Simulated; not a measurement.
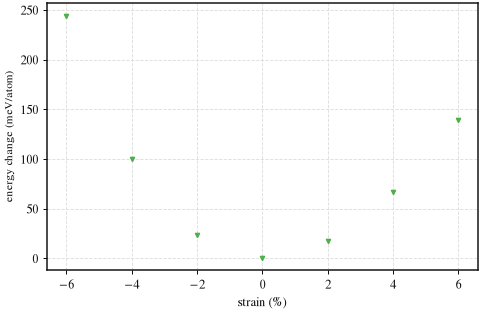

Plotted: energy change against strain for Ag₃Sb, space group Pmm2 (No. 25).

Structure:
```xyz
4
Lattice="3.2263 0.0000 0.0000 0.0000 4.6680 0.0000 0.0000 0.0000 5.0090" Properties=species:S:1:pos:R:3 pbc="T T T"
Ag    1.6132    0.0000    2.4805
Ag    0.0000    2.3340    1.7647
Ag    1.6132    2.3340    4.1775
Sb    0.0000    0.0000    5.0014
```

Calculation: energy, stress and cell of a relaxed crystal along a series of strains, atoms and what the cell freedom names relaxed within the symmetry; stress is positive in compression; plane waves with PAW datasets, Γ-centred k mesh; energies extrapolated to zero smearing. Level: PBEsol, no spin polarisation.

```tsv
setting	value
wave cutoff	420 eV
k mesh	16×12×10
occupations	Gaussian
smearing width	0.1 eV
strain kind	isotropic
cell freedom	cell held, all vectors scaled
```

From this curve and the settings, what does the calculation give for the volume change, stress xx and stress yy at the same points?

The volume change rises from −16.94 % at strain −6 % to 19.10 % at 6 %. The stress xx falls from 28.26 GPa at strain −6 % to −10.02 GPa at 6 %, and changes sign near 0 %. The stress yy falls from 31.18 GPa at strain −6 % to −10.72 GPa at 6 %, and changes sign near 0 %.

```csv
strain (%),volume change (%),stress xx (GPa),stress yy (GPa)
-6,-16.94,28.26,31.18
-4,-11.53,15.71,17.46
-2,-5.88,6.46,7.53
0,0.00,-0.16,0.32
2,6.12,-4.82,-4.85
4,12.49,-7.98,-8.41
6,19.10,-10.02,-10.72
```

Limits of the calculation: given cell holds a small stress on this mesh.

Wall time of the runs with 4 atoms in the input: PBEsol single point, 49 s; PBEsol relaxation (6 runs), 2.1 to 3.2 min each. They ran on one thread of Intel Xeon 6975P-C (Granite Rapids). Launch command: `dft run input.yaml --threads 1 --pin off --max-ram 2560MiB --backend cpu --events-out ev --progress --plain --runs-dir out`. Each time covers all that its run computed. The hosts were shared with other jobs. The program was a development build.
